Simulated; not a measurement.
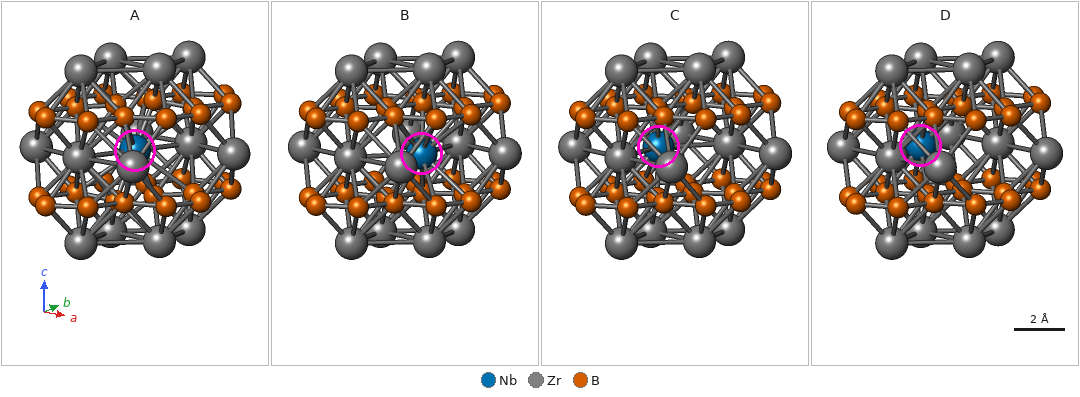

4 geometries from a converged minimum-energy path of a defect cell of composition Zr6NbB16 (23 atoms in the cell), shuffled. A ball-and-stick model of the atoms within 5.2 Å of the middle of the path, seen slightly off an axis. The moving atom is ringed, with any periodic copies. Bonds to atoms that aren't drawn are left out.

Theory: DFT PBE, scalar-relativistic, plane waves, PAW. Run with plane-wave cutoff 420 eV; k-point mesh 4 × 4 × 3; Gaussian smearing 0.1 eV; 5 movable images; climbing image.

One of them is the converged climbing image. Which?

A. In order along the path, whose images run from 0 to 6: B (image 1, +1.54 eV), A (image 3, +6.47 eV), C (image 5, +1.54 eV), D (image 6, 0.00 eV). The Nb atom travels furthest, 3.17 Å from end to end, along −a, on a straight line. At the highest image its nearest neighbour (B) is 2.20 Å away, against 2.52 Å at the start, and the surrounding atoms stand up to 0.24 Å off the mean of their end positions.

Limits of the set-up: the periodic images lie only 6.3 Å apart, so the values are limited by the cell's size.

Cost: 6 min on 4 threads of Intel(R) Xeon(R) Platinum 8488C (Sapphire Rapids), with other jobs on the host, peak memory 2.4 GiB.
